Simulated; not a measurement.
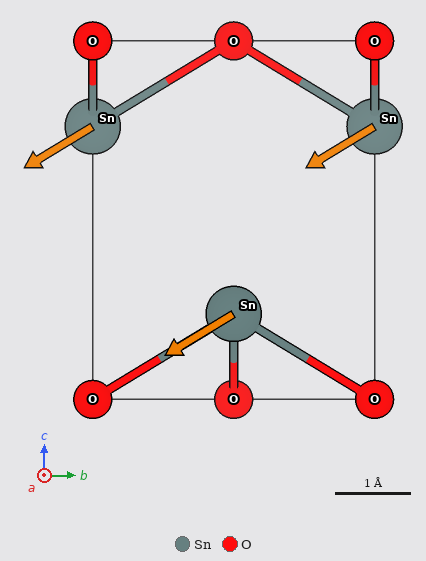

Energy scan for solid SnO (P4/nmm), in which the whole Sn sublattice is shifted rigidly, towards the nearest copy of atom 3 (O) at 2.224 Å, all else fixed. The picture shows the reference cell. The orange arrows give the direction of positive displacement. A ball-and-stick model of the cell of the calculation, repeated 2 × 1 × 1 with one cell outlined, seen along the a axis.

Theory: DFT PBE, scalar-relativistic, plane waves, PAW. Set-up: plane-wave cutoff 420 eV; k-point mesh 12 × 12 × 10; occupations gaussian; smearing width 0.15 eV; no spin polarisation. Energies (free energies at the smearing named) are counted from the cell as listed in its source, which wasn't relaxed.

```
Sn O
1.0
     3.80200    0.00000    0.00000
     0.00000    3.80200    0.00000
     0.00000    0.00000    4.83600
Sn O
2 2
Cartesian
  0.0000 1.9010 1.1534
  1.9010 0.0000 3.6826
  0.0000 0.0000 0.0000
  1.9010 1.9010 0.0000
```

Give the energy at each point (the displacement: −0.200, −0.150, −0.100, −0.050, 0.000, 0.025, 0.050, 0.075, 0.100, 0.125, 0.150, 0.175, 0.200 Å).

```csv
displacement (Å),ΔE (meV/cell)
−0.200,208.5
−0.150,113.3
−0.100,49.1
−0.050,12.1
0.000,0.0
0.025,3.0
0.050,12.1
0.075,27.4
0.100,49.1
0.125,77.6
0.150,113.3
0.175,156.7
0.200,208.5
```

Points that are alike by symmetry were computed once.

The lowest computed point lies at the displacement 0.00 Å (0.0 meV/cell). A fit over the points gives a curvature at zero of about 9.7 eV/Å² per cell. The well is symmetric. At the highest point the shortest interatomic distance is 2.02 Å, against 2.22 Å in the reference. The distortion takes the space group from P4/nmm to Pm.

Limits of the set-up: without a dispersion correction the spacing of layers or molecules that only dispersion holds together is unreliable.

Timing: 9 of the runs behind this (PBE single point; inputs of 4 atoms) took 9.9 to 65 s of wall time each (median 48 s), on one thread of Intel Xeon 6975P-C (Granite Rapids) or Intel Xeon Platinum 8375C (Ice Lake). Launch command: `dft run input.yaml --threads 1 --pin off --max-ram 2560MiB --backend cpu --events-out ev --progress --plain --runs-dir out`. The hosts were shared, and the program was a development build.
